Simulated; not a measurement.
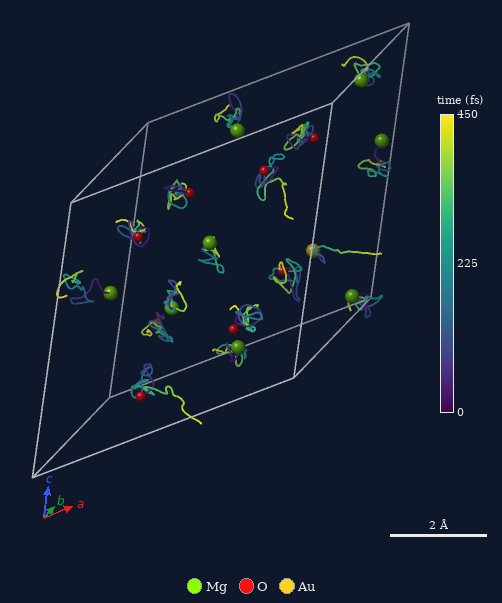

A Born-Oppenheimer molecular dynamics run of MgO with an interstitial Au (17 atoms in the cell), 450 fs long. It starts from the last geometry of an earlier run, with fresh velocities. Lines trace each atom's path, coloured by time; spheres stand at the starting positions. Seen slightly off an axis in the reduced simulation cell.

These are results of an electronic-structure code, DFT LDA, scalar-relativistic, plane waves, PAW, not measurements. Set-up: plane-wave cutoff 420 eV; k-point mesh 2 × 2 × 2; Fermi-Dirac smearing 0.05 eV; spin collinear; low-accuracy preset; Langevin thermostat (NVT); set temperature 2100 K; time step 1.5 fs; friction 0.02 per fs.

What do the traces tell about the motion?

Answer. Root-mean-square distances from the starting positions over the second half, with the common drift of all atoms taken out: Au 0.85 Å, Mg 0.60 Å, O 0.50 Å. Against the typical shortest distance between atoms in the first frame, about 1.8 Å these are large excursions, but over 450 fs one can't yet tell strong vibration from the start of diffusion.

Limits of the set-up: the k-point mesh may be coarse for a cell with partly filled bands; the program's low-accuracy preset was used; the periodic images lie only 5.9 Å apart, so the values are limited by the cell's size.

Cost: 32 min on 2 threads of Arm Neoverse V1, with other jobs on the host, peak memory 0.52 GiB.

PAW datasets: the set soft_1.
